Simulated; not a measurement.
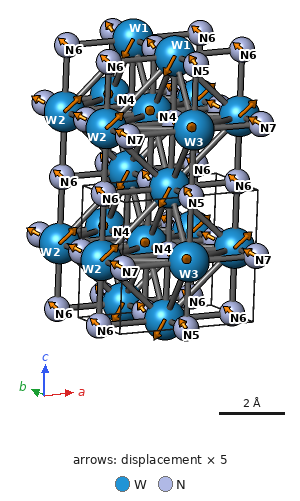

A relaxation of crystalline W₃N₄ (set up in P1). The starting structure is drawn; orange arrows show the displacements (the part carried along by the change of the cell is left out), 5 times their true length.

A ball-and-stick model of the cell of the calculation, repeated 1 × 2 × 2 with one cell outlined, seen slightly off an axis.

Case: cell sheared at random, sigma 0.1, atoms nudged by 0.01 Å; relaxed back.

The calculation used DFT PBEsol, scalar-relativistic, plane waves, PAW.

The input:
```yaml
crystal:
  lattice:
    - [4.350586564, 0.0244479649, 0.0879645007]
    - [0.0244479649, 4.0071682071, -0.2354944713]
    - [0.0879645007, -0.2354944713, 4.181851544]
  atoms:
    - { symbol: W, position: [0.4965937648, 0.5042407725, -8.10555e-05] }
    - { symbol: W, position: [-0.0002737464, 0.5006852562, 0.496943418] }
    - { symbol: W, position: [0.4997207103, -0.0003883935, 0.5037284084] }
    - { symbol: "N", position: [0.5012275119, 0.4980246968, 0.4996624487] }
    - { symbol: "N", position: [0.4980057031, -0.0014202427, -0.0019020298] }
    - { symbol: "N", position: [0.0004055748, 0.5021750411, 0.0010002452] }
    - { symbol: "N", position: [0.0043204816, -0.0033171303, 0.5006485649] }
basis:
  ecutwfc: 420
kpoints:
  mp_grid: { grid: [8, 8, 8] }
hamiltonian:
  xc: pbesol
scf:
  occupations: { method: gaussian, width: 0.15 }
output:
  forces: true
  stress: true
  eigenvalues: true
relax:
  adjacent_minimum: "off"
  f_tol: 0.01
  max_steps: 80
  cell: { stress_tol: 0.1 }
```

Command:
```bash
dft run input.yaml --threads 2 --pin off --max-ram 5120MiB --backend cpu --events-out ev --progress --plain --runs-dir out
```

Q: Describe the change and its energy.

A: Over 13 accepted moves (17 points after the start) the energy falls by 224 meV per atom. Largest force component: 0.38 eV/Å at the start, 0.0019 eV/Å at the end. Pressure: 6.34 GPa at the start and 0.01 GPa at the end. The line search rejected the trial steps at points 5, 9 of the run, counted from 0. The SCF was repeated twice at an unchanged geometry on a basis and grid sized afresh for the cell, which shifted the energy by 4.6 meV per atom at most. The largest move relative to the cell is that of N4, 0.24 Å along [1 −1 −1]. By element the largest moves are N 0.24 Å, W 0.18 Å. Cell: a 4.352 → 4.183 Å (−3.9 %), b 4.014 → 4.183 Å (+4.2 %), c 4.189 → 4.183 Å (−0.2 %), α 96.6° → 88.7°, β 87.7° → 91.3°, γ 89.4° → 91.3°. Volume +0.7 %. Among the contacts that change: W1–W2 3.079 → 2.626 Å, W1–W3 3.037 → 2.626 Å, W2–W3 2.971 → 2.626 Å, W1–W3 (another image) 2.730 → 3.006 Å. Bond angles that change, for instance: W1–N4–W3 95.4° → 76.6°, W1–N5–W3 96.9° → 78.2°, W1–N4–W2 92.1° → 76.6°. The space group (tolerance 0.01 Å) goes from P1 (No. 1) to R3m (No. 160).

Timing: the PBEsol cell relaxation behind this (7 atoms in its input) took 3 min of wall time on 2 threads of AMD EPYC 9R45 (Zen 5), with a peak memory of 0.81 GiB. The host was shared with other jobs. The program was a development build.
